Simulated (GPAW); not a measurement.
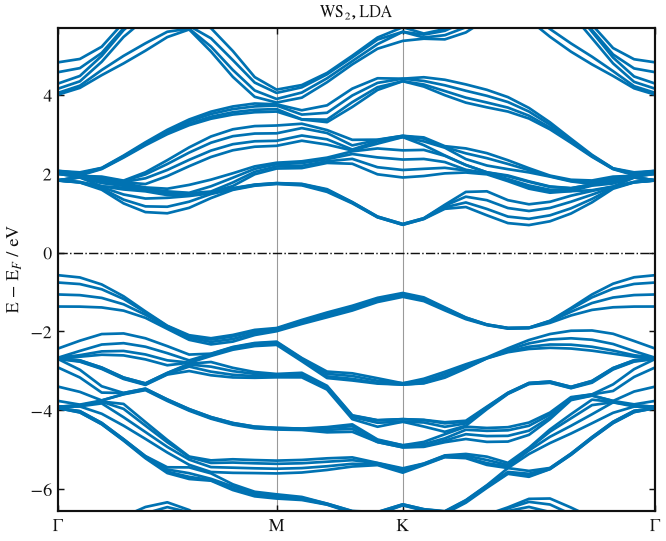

Describe the figure.

Band structure of a slab of WS2, 12 atoms in the cell. Computed with GPAW 26.7.0: LDA, the program's PAW data sets (release 1.2.1) made for this functional, no spin polarisation, no spin-orbit coupling, 6×6×1 k mesh, 600 eV cutoff. Energies are counted from the Fermi level.

A semiconductor. The gap along this path is 1.27 eV and indirect, from the valence-band top at Γ to the conduction-band bottom between K and Γ; the smallest direct gap is 1.73 eV, at K. At K the lowest conduction band lies only 0.01 eV higher. The top valence level at Γ is a single band, not degenerate (spin aside). The next level lies only 0.19 eV lower. The top valence band spans 1.6 eV and the lowest conduction band 1.1 eV. The direct gaps are 2.40 eV at Γ, 3.65 eV at M and 1.73 eV at K.

Spin-orbit coupling is left out, which matters for W. The spacing between the layers, which shifts such gaps, was taken as given. LDA, GGA and most meta-GGA functionals understate gaps.

Run time: the LDA band structure behind this (12 atoms in its input) took 22 min of wall time on one thread of Intel Xeon at 2.7 GHz. The host was shared, so the time is rough.
